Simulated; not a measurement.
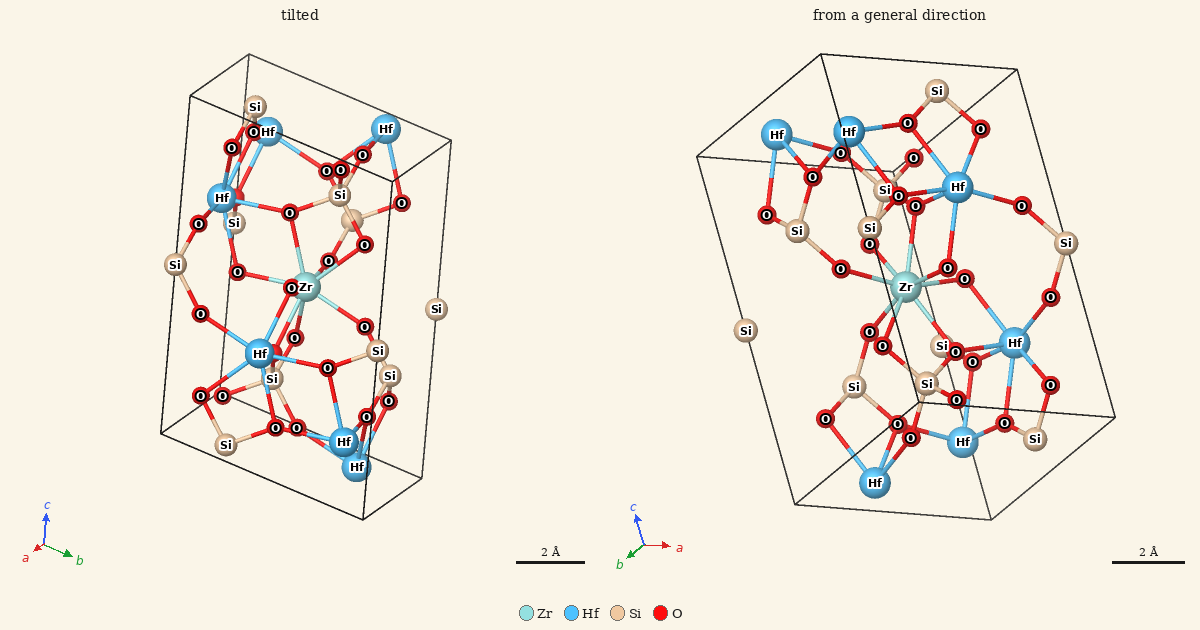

We look at a ball-and-stick model of the crystal slightly off an axis and from a general direction. The supercell is drawn as a box. The host is HfSiO4, in a cell of 36 sites, and the cell is neutral.

Q: What imperfection does the supercell contain?

A: Zirconium on a hafnium site (a substitutional impurity). It is bonded to eight O at about 2.1 to 2.3 Å. Not all metal-metal contacts are counted.

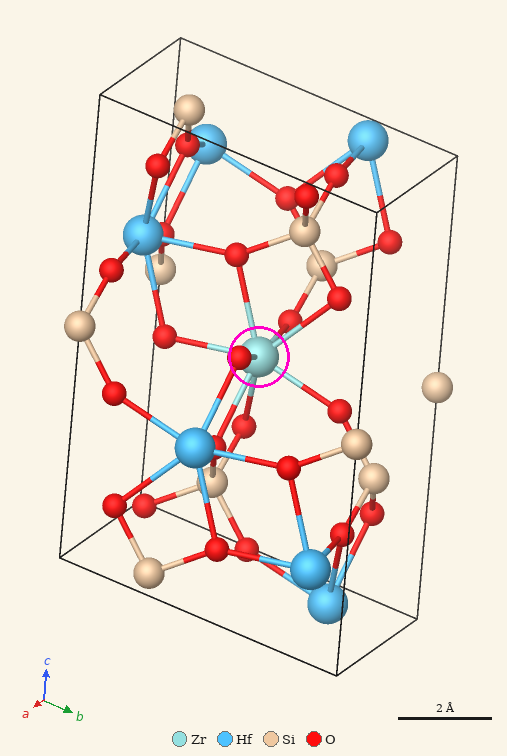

The same cell with a ring at the defect's site.

The atoms were relaxed in the host's cell with DFT PBEsol, scalar-relativistic, plane waves, PAW.

The PBEsol relaxation behind this (36 atoms in its input) took 11 s (wall time) on 8 threads of Arm Neoverse V2, with a peak memory of 1.6 GiB. The machine was shared with other jobs. The program was a development build.
